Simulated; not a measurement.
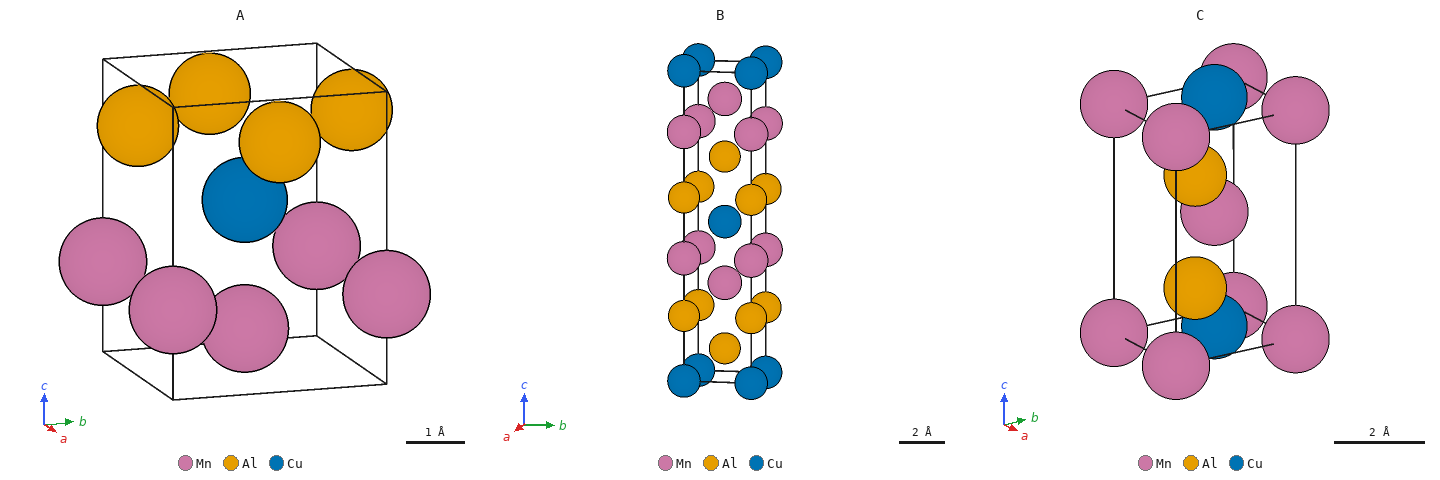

Three structures of Mn2Al2Cu, each relaxed to rest (conventional cells in solid outline, small ones repeated, each panel with its own scale). Method: DFT PBE, scalar-relativistic, plane waves, PAW, with collinear spins.

> Name the structure in each panel.

A: 5 atoms a cell on a primitive tetragonal lattice, P4mm; B: 10 atoms a cell on a body-centred tetragonal lattice, I4mm; C: 5 atoms a cell on a primitive hexagonal lattice, P-6m2.

> Rank them by energy, lowest first.

B, then C (+213 meV/atom) and A (+339 meV/atom), energies at zero smearing.

> Collect the results in a table.

| panel | structure | E − E(lowest) (meV/atom) | volume (Å³/atom) | gap (eV) |
| --- | --- | --- | --- | --- |
| B | I4mm | 0 | 13.1 | metal |
| C | P-6m2 | 213 | 15.5 | metal |
| A | P4mm | 339 | 15.6 | metal |

Some of these may be structure types tried for this composition rather than known phases, and the most stable form need not be among them. Gaps are taken on the k-mesh, the band path or extra points of each run.

Cost: 3 timed runs behind this (inputs of 5 atoms) needed 3.9 to 6.7 min of wall time each, on 1 to 4 threads of Arm Neoverse V1 or Arm Neoverse V2. The hosts were shared, so the times are rough. The program was a development build.
